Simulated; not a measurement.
Single-point calculation of C₈H

System: C₈H (defect cell, 9 atoms in the cell).
Method: DFT PBE+D3(BJ), scalar-relativistic, plane waves, PAW, PAW set soft_1, no spin polarisation.

The structure derives from an entry of the Crystallography Open Database. Figures and captions count atoms from 1; the log counts them from 0 in places.

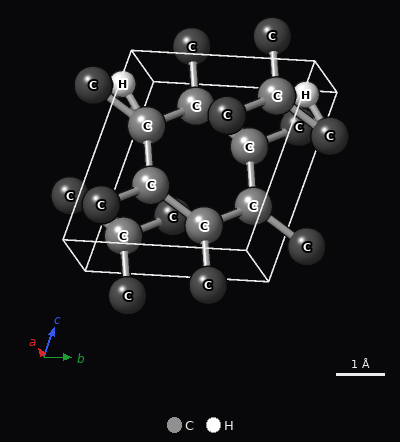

The input geometry (ball-and-stick view of the cell of the calculation, seen at an oblique angle; neighbours outside the cell are drawn fainter).

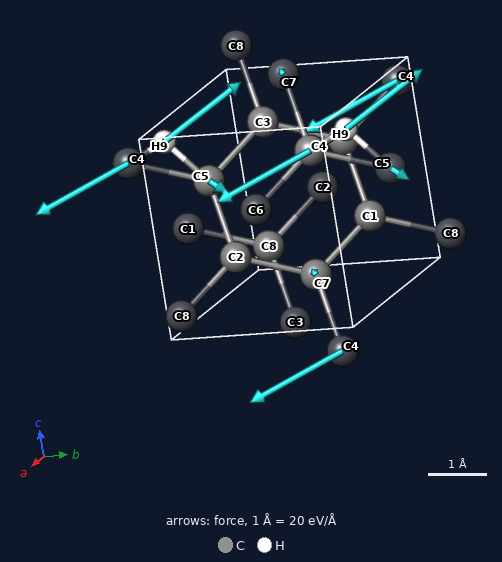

Forces on the atoms as teal arrows (ball-and-stick view of the cell of the calculation, seen slightly off an axis; neighbours outside the cell are drawn fainter; atoms are numbered from 1 in the order of the input); the smallest are left out. The largest act on C4 (37.74 eV/Å); H9 (34.85 eV/Å). The geometry is not a stationary point of this energy.

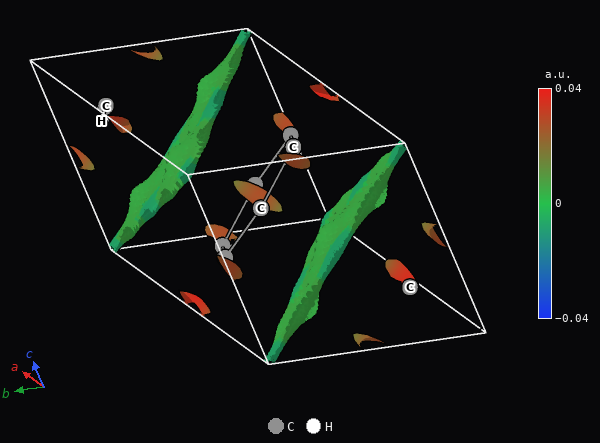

Non-covalent interaction (NCI) plot: the surface where the reduced density gradient is 0.5, for densities under 0.05 a.u., coloured by sign(λ₂)ρ; seen at an oblique angle. The outline is the calculation cell. Sheets between layers or molecules: weak, van der Waals-like contact (green); between H and C on one side and C on the other: a weak, van der Waals-like contact (green); inside the ring or cage of C: steric crowding (red) (×3). The plotted fields are those of the smooth pseudo-waves, so they aren't physical inside the PAW spheres.

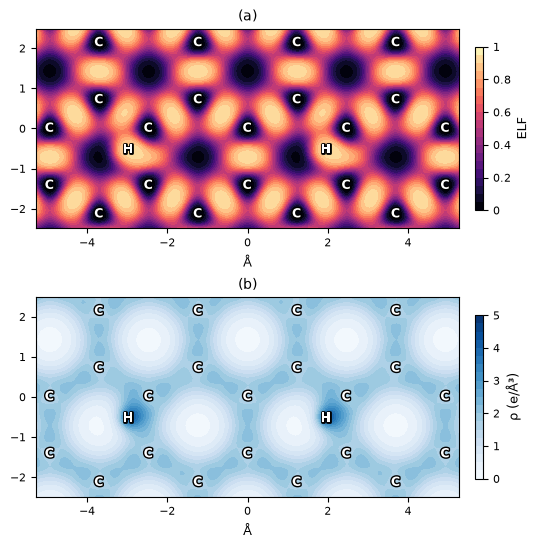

(a) electron localisation function; (b) valence charge density (pseudo) on the (111) plane of the calculation cell. C–H (0.74 Å): ρ at the midpoint is about 3 e/Å³; the ELF climbs to about 0.90 towards the hydrogen, as it does in any bond to H. C–C (1.42 Å): ρ at the midpoint is about 1.9 e/Å³; the ELF peaks at about 0.95 between the atoms, as expected for localised, shared-pair bonding. Away from the nuclei the density in this plane falls to 0.15 e/Å³ at its lowest.

The input and output of the run follow.

### The input
```yaml
crystal:
  lattice:
    - [-2.4649574482, 1.4231438463, -3.3582191041]
    - [2.4649574482, 1.4231438463, -3.3582191041]
    - [0.0, -2.8462876925, -3.3582191041]
  atoms:
    - { symbol: C, position: [0.3333933113, 0.8333933113, 0.3333933113] }
    - { symbol: C, position: [0.8333933113, 0.3333933113, 0.3333933113] }
    - { symbol: C, position: [0.3333933113, 0.3333933113, 0.8333933113] }
    - { symbol: C, position: [0.8333933113, 0.8333933113, 0.8333933113] }
    - { symbol: C, position: [0.6666066887, 0.1666066887, 0.6666066887] }
    - { symbol: C, position: [0.1666066887, 0.6666066887, 0.6666066887] }
    - { symbol: C, position: [0.6666066887, 0.6666066887, 0.1666066887] }
    - { symbol: C, position: [0.1666066887, 0.1666066887, 0.1666066887] }
    - { symbol: H, position: [0.6666066887, -0.0417266446, 0.874940022] }
basis:
  ecutwfc: 420
kpoints:
  mp_grid: { grid: [6, 6, 6] }
hamiltonian:
  xc: pbe
  pseudopotentials: { kind: paw, paw: { folder: soft_1 } }
  dispersion: d3bj
scf:
  occupations: { method: gaussian, width: 0.05 }
output:
  forces: true
  stress: true
  eigenvalues: true
  write_density: true
  write_potential: true
  elf: true
  volumetric_format: npy
```

Launched with:
```bash
dft run input.yaml --threads 4 --pin off --max-ram 8192MiB --backend cpu --events-out ev --progress --plain --runs-dir out
```

### Output
```
Engine: dft, aarch64-unknown-linux-gnu
Pseudopotentials: kind: paw
Pseudopotential: C, paw, valence charge 4, recommended cutoff 420 eV (normal), [file]
Pseudopotential: H, paw, valence charge 1, recommended cutoff 420 eV (normal), [file]
Functional definition: PBE
  parameter kappa = 0.804
  parameter beta = 0.06672455060314922
  exchange = pbe_x(kappa = kappa, mu = beta*pi^2/3)
  correlation = pbe_c(beta = beta)
Crystal: 9 atoms, lattice volume = 70.684 Å³
Basis set: ecut = 420 eV, 1385 PW (Γ), exchange–correlation on 60×60×60 points (8 copies of the dense FFT grid, shifted against one another)
Bands: 26, of which v1, the nominal top of the filled ones, is band 17 counted from 1 (16 counted from 0)
Symmetry: 1 space group operations
Space group: P1 (ITA 1), of the structure as read, at distance tolerance 4.1e-5 Å
k-points: 112 of 216 (time reversal used)
Non-local potential: C, projectors of the file, l = 0: 2, l = 1: 2, l = 2: 1
Non-local potential: H, projectors of the file, l = 0: 2, l = 1: 1
PAW form: soft (Blöchl's): semilocal exchange-correlation on the pseudo side does not see the compensation charge
PAW one-centre angular grid: C, 110 points (default); XC on 64 Gauss nodes
PAW one-centre angular grid: H, 110 points (default); XC on 64 Gauss nodes
Initial density: superposition of atomic densities (chi_scale 0.1, normalization cell, long waves kept (reshape's long-wave potential 0.03 eV rms))
Initial wavefunctions: pseudopotential atomic-orbital guess
Functional: x = pbe(κ = 0.804, μ = 0.2195149727645171), c = pbe(β = 0.06672455060314922)
SCF iter   1: F=—  HF=-2018.406564 eV  |F-HF|=—  |Δ(HF+E_count)|=         —  Δρ=1.44e-1  dr2=1.25e1  ethr=3.10e-3  ⟨swp⟩=6.0  Hψ=14401  notcnv=0  defer=8
preconditioner: auto → Kerker (q_TF=auto, 2.403 Å⁻¹)  [metal: Δε(μ)=0.027 eV  Ē_g=16.170 eV  σ=0.050 eV  W_gap=0.29  n_scr=14 (ndim 8)  ℏωp=24.6 eV  f_vac=0.000  D(μ)=1.59/eV (n_scr^D=14)]
SCF iter   2: F=—  HF=-2015.168475 eV  |F-HF|=—  |Δ(HF+E_count)|=    3.24e0  Δρ=7.86e-2  dr2=4.34e0  ethr=3.10e-3  ⟨swp⟩=2.8  Hψ=6550  notcnv=0  defer=343
SCF iter   3: F=—  HF=-2013.341398 eV  |F-HF|=—  |Δ(HF+E_count)|=    1.83e0  Δρ=1.30e-2  dr2=2.00e-1  ethr=3.10e-3  ⟨swp⟩=3.2  Hψ=6206  notcnv=0  defer=317
SCF iter   4: F=—  HF=-2013.330993 eV  |F-HF|=—  |Δ(HF+E_count)|=   1.04e-2  Δρ=6.02e-3  dr2=3.78e-2  ethr=6.05e-4  ⟨swp⟩=3.2  Hψ=5925  notcnv=0  defer=371
SCF iter   5: F=—  HF=-2013.344050 eV  |F-HF|=—  |Δ(HF+E_count)|=   1.31e-2  Δρ=1.66e-3  dr2=2.54e-3  ethr=1.15e-4  ⟨swp⟩=2.9  Hψ=4950  notcnv=0  defer=371
SCF iter   6: F=—  HF=-2013.346121 eV  |F-HF|=—  |Δ(HF+E_count)|=   2.07e-3  Δρ=6.59e-4  dr2=2.73e-4  ethr=7.69e-6  ⟨swp⟩=2.0  Hψ=4735  notcnv=0  defer=371
SCF iter   7: F=—  HF=-2013.346274 eV  |F-HF|=—  |Δ(HF+E_count)|=   1.53e-4  Δρ=1.54e-4  dr2=1.32e-5  ethr=8.27e-7  ⟨swp⟩=2.0  Hψ=4329  notcnv=0  defer=371
SCF iter   8: F=—  HF=-2013.346273 eV  |F-HF|=—  |Δ(HF+E_count)|=   1.16e-6  Δρ=4.25e-5  dr2=1.12e-6  ethr=3.99e-8  ⟨swp⟩=2.0  Hψ=4393  notcnv=0  defer=371
SCF iter   9: F=-2013.346274 eV  HF=-2013.346274 eV  |F-HF|=6.97e-8  |Δ(HF+E_count)|=   1.13e-6  Δρ=9.90e-6  dr2=7.42e-8  ethr=3.03e-10  ⟨swp⟩=15.7  Hψ=24843  notcnv=0
SCF 1 converged in 9 iterations: F = -2013.346274 eV  dr2 = 7.42e-8
  greatest PAW one-centre occupation: 0.702 electrons in one spin orbital (limit 2), on the C atom at site 3 (counted from 0), in its partial waves of l = 0
SCF converged after 9 iterations
Free energy (F): -2013.346274 eV
Harris-Foulkes:  -2013.346274 eV  (|F-HF|=6.97e-8)
Internal energy: -2013.344041 eV  (E = F + TS)
E sigma→0 (E₀):  -2013.345157 eV
Entropy (-TS):   -0.002233 eV (-0.248 meV/atom)
Fermi energy:    8.535193 eV
--- Per-component energies (eV) ---
  E_band       = -80.481799
  E_kinetic    = 744.592658
  E_local      = -1254.356798  (includes V_loc(G=0)·N_el)
  E_nonlocal   = 190.859275
  E_hartree    = 392.289443
  E_xc         = -388.646219
  E_vxc        = -479.567698  (∫ρ·V_xc dr)
  E_paw        = -803.968461  (= ΣΔE_a)
  E_vpaw       = -66.583822  (= ΣTr[D̂ρ^β])
  E_aug_tail   = -0.001648  (compensation charges beyond the density's cutoff)
  E_ewald      = -892.860250
  E_disp       = -1.252040  (pairwise vdW)
  E_smearing   = -0.002233  (= −TS)
  E_closure    = 0.000000  (closes the sum)
  Σ components = -2013.346274   (vs F -2013.346274, Δ=0.00e0)
--- Forces (eV/Å), atoms counted from 1 ---
  atom   1  C      0.41238800    -0.13754920     0.06990759
  atom   2  C     -0.79146072     0.73513702     0.11365183
  atom   3  C      1.23024089    -0.42398140     0.07289299
  atom   4  C    -36.91336620     7.85343740     0.04839297
  atom   5  C      5.06484915     6.17133760    -0.08806583
  atom   6  C     -0.67572917     0.85543592    -0.11938864
  atom   7  C     -0.83534842    -2.59009159    -0.07787118
  atom   8  C     -0.09399605    -0.14012159    -0.07697290
  atom   9  H     32.60253121   -12.32369912     0.05745063
  max |Σ_I F_I| component: 1.09e-4 eV/Å
--- Stress (GPa, compression-positive) ---
       67.713784      -6.921019       0.211017
       -6.921013      21.893176      -0.064403
        0.211017      -0.064403      -0.497522
  P = ⅓ Tr σ = 29.7031 GPa (297.031 kbar)
--- Band table (eV; the first three rows and the last of 112) ---
  k-point 0: bands = ["-15.8025", "-10.6196", "-7.6045", "-7.0335", "-6.7814", "-6.2576", "-6.0503", "-0.9060", "0.1421", "0.2302", "0.4252", "3.5230", "3.7546", "3.9268", "4.2973", "4.5698", "8.1977", "8.3744", "8.4486", "10.9727", "11.9436", "13.5919", "14.0272", "15.0414", "15.2084", "18.2665"]
  k-point 1: bands = ["-15.7586", "-10.7274", "-8.1554", "-7.6520", "-6.6114", "-5.6078", "-4.7571", "-1.2093", "-0.2369", "0.2930", "0.3396", "3.0373", "3.2984", "3.4056", "4.0810", "4.2536", "8.6102", "8.8460", "9.4554", "11.3975", "12.4434", "13.7705", "14.7597", "15.2749", "15.8073", "17.6950"]
  k-point 2: bands = ["-15.6664", "-10.9245", "-8.9642", "-8.0579", "-5.8573", "-4.4856", "-2.9224", "-2.1185", "-1.1928", "0.4180", "0.6610", "1.4977", "2.4209", "2.5954", "3.7221", "3.8618", "9.4920", "9.7211", "11.5504", "12.4143", "13.3938", "14.5768", "15.3860", "16.1513", "16.6021", "16.7088"]
  k-point 111: bands = ["-15.7161", "-10.4703", "-7.7043", "-7.1412", "-6.8724", "-6.3430", "-6.1340", "-1.5894", "-0.8927", "0.1884", "0.4766", "3.5149", "3.7398", "4.5188", "4.9855", "5.2693", "8.8795", "9.0190", "9.1371", "11.6039", "13.8828", "14.3749", "15.1758", "15.2280", "17.6496", "18.4061"]
```

### Summary

```tsv
quantity	value
outcome	converged
electrons treated	33
free energy	−2013.3463 eV
Fermi energy	8.535 eV
gap on the k-point mesh	none (metallic)
pressure	29.70 GPa
largest force (length of the vector)	37.740 eV/Å
hardware	4 threads of Arm Neoverse V1, 24 GiB of memory available, shared host
wall time	8.9 s (CPU time 35 s)
peak memory	0.44 GiB
```
